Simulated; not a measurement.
## InSe: an electron-density study

Space group P-6m2. The cell comes from a database of computed structures, not from a measurement.

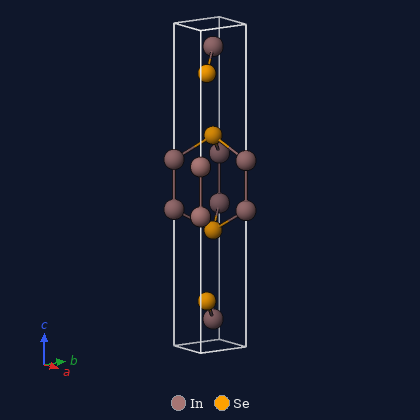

The conventional cell.

Input

```
crystal:
  lattice:
    - [4.0473293151, 0.0, 0.0]
    - [-2.0236646576, 3.5050900044, 0.0]
    - [0.0, 0.0, 18.05206491]
  atoms:
    - { symbol: In, position: [0.0, 0.0, 0.57739368] }
    - { symbol: In, position: [0.0, 0.0, 0.42260632] }
    - { symbol: In, position: [0.33333333, 0.66666667, 0.92260951] }
    - { symbol: In, position: [0.33333333, 0.66666667, 0.07739049] }
    - { symbol: Se, position: [0.66666667, 0.33333333, 0.85300007] }
    - { symbol: Se, position: [0.66666667, 0.33333333, 0.14699993] }
    - { symbol: Se, position: [0.33333333, 0.66666667, 0.64701572] }
    - { symbol: Se, position: [0.33333333, 0.66666667, 0.35298428] }
basis:
  ecutwfc: 500
  fft_grid_basis: typed
kpoints:
  mp_grid: { grid: [9, 9, 2] }
hamiltonian:
  xc: pbe
scf:
  occupations: { method: gaussian, width: 0.05 }
output:
  forces: true
  stress: true
  eigenvalues: true
  bader: true
  write_density: true
  volumetric_format: npy
  elf: true
```

Launched as:

```sh
dft run input.yaml --threads 2 --pin off --max-ram 4096MiB --backend cpu --events-out ev --progress --plain --runs-dir out
```

The picture shows the conventional cell (a = 4.05 Å, b = 4.05 Å, c = 18.05 Å, α = 90.00°, β = 90.00°, γ = 120.00°).

Theory: DFT PBE, scalar-relativistic, plane waves, PAW.

Core electrons are frozen (PAW), so the maps are meaningful between the atoms, not at the nuclei.

## 1. Bonding charge

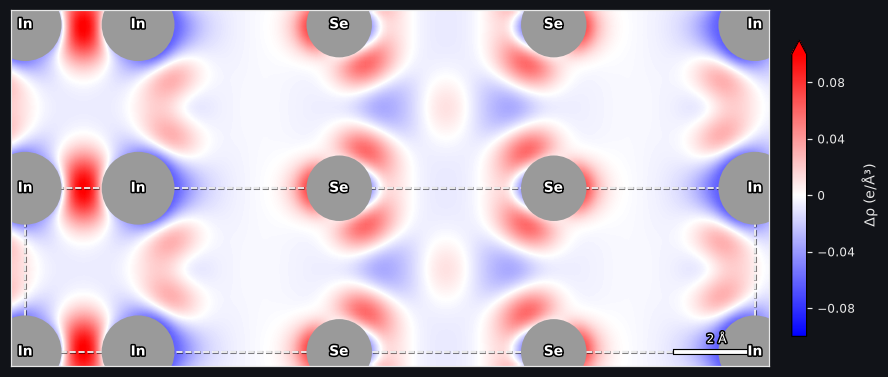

*Deformation density (self-consistent density less superposed neutral spherical atoms): a map on the (11̄0) plane of the conventional cell, with grey discs over the atomic cores. Cores are masked to 0.9 Å (In) and 0.8 Å (Se).*

What does the deformation density say about the bonding?

In–Se (2.65 Å): Δρ is +0.08 e/Å³ at the midpoint, with a peak of 0.1 e/Å³ 1.1 Å from Se: a build-up of bond charge (this contact isn't in the plane drawn).
- In–In (2.79 Å): Δρ is +0.1 e/Å³ at the midpoint, where it peaks: covalent bond charge.
- Over the whole cell, outside the masked cores, the largest gain, 0.1 e/Å³, lies 1.4 Å from an indium nucleus, and the largest loss lies at the edge of the masked core of In.
- The rearranged charge, half the integral of |Δρ|, is about 0.23 e an atom.
- Bader charges: In +0.70 and Se −0.70 e.

## 2. States by energy

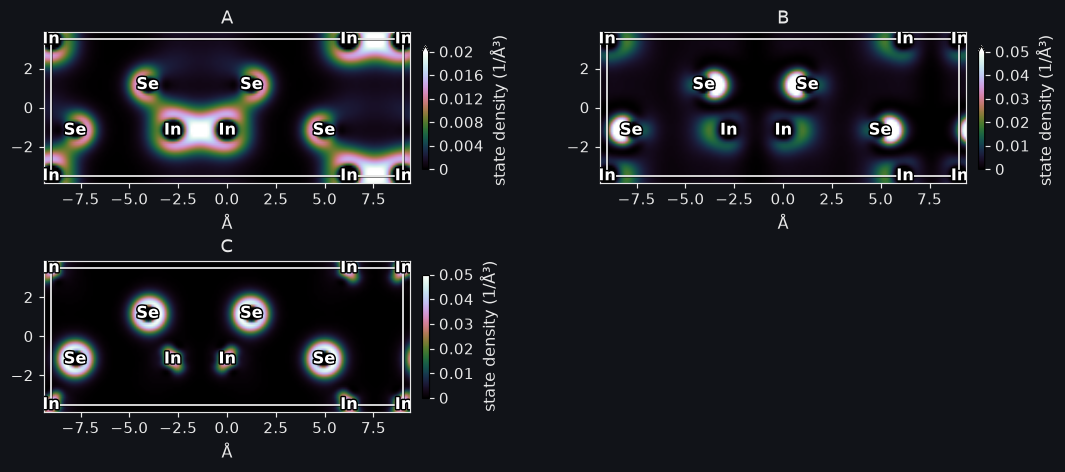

InSe: densities of the states in three energy windows, on the (110) plane of the conventional cell.

The windows, about the valence-band maximum, are −13.1 to −11.7 eV, −6.1 to −5.6 eV and +0.7 to +1.3 eV. Which panel shows which?

Panel A: −6.1 to −5.6 eV, a separate group of bands, mainly In 5s (55 %), Se 4p (30 %) and In 5p (10 %).
Panel B: +0.7 to +1.3 eV, the bottom of the conduction band, mainly Se 4p (35 %), In 5s (35 %) and In 5p (20 %).
Panel C: −13.1 to −11.7 eV, a separate group of bands, mainly Se 4s (70 %), In 5p (15 %) and In 4d (10 %).
The characters are Löwdin shares on a minimal set of atomic orbitals.

## 3. Moving an atom

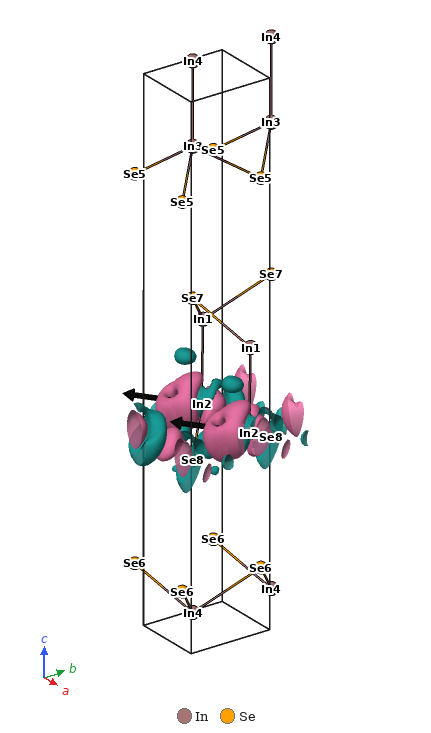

*In2 was moved by 0.05 Å roughly along [−1 −2 0] in the axes of the cell drawn (arrow, not to scale). Change of the density less the rigid motion of the neutral atom's own density: teal surfaces at +0.002 and pink ones at −0.002 e/Å³, in the cell of the calculation (origin moved) seen slightly off an axis.*

Describe the electronic response.

About 0.03 e is rearranged in the cell. Outside the cores the largest gain lies at the edge of the masked core of In, and the largest loss lies there too, on other sides.

How much does the computed force on the atom change?

The force on it changes by 0.25 eV/Å along the move, against it: a stiffness of about 4.9 eV/Å² for this sublattice shift.

## 4. Change of volume

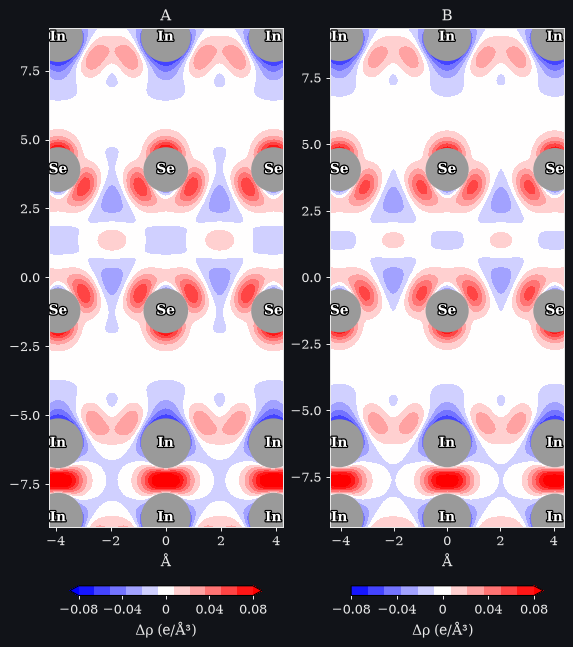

InSe: deformation density on the (100) plane of the conventional cell at two volumes, with the same fractional coordinates and one colour scale. Grey discs cover the cores. Panel A has 90 % of the volume of panel B.

How do bonds, bonding charge and pressure respond to this change of volume?

The pressure is 1.4 GPa in B and 7.7 GPa in A. Bader charges stay at In +0.70 and Se −0.70 e. The rearranged charge is 0.23 e an atom in B and 0.23 e in A. The scaled cell isn't relaxed: forces reach 1.2 eV/Å.

## 5. Putting it together

Charge passes from In (Pauling electronegativity 1.78) to Se (2.55), the direction that the scale predicts; the Bader charges fall short of whole formal charges, as they usually do. The two pressures give a mean stiffness −ΔP/Δln V of about 60 GPa over this range, with the atoms held at their fractional positions.

Timing: 4 timed runs behind this (inputs of 8 atoms) took 17 s to 1.7 min of wall time each, on 2 threads of Intel Xeon Platinum 8488C (Sapphire Rapids). The hosts were shared with other jobs. The program was a development build.
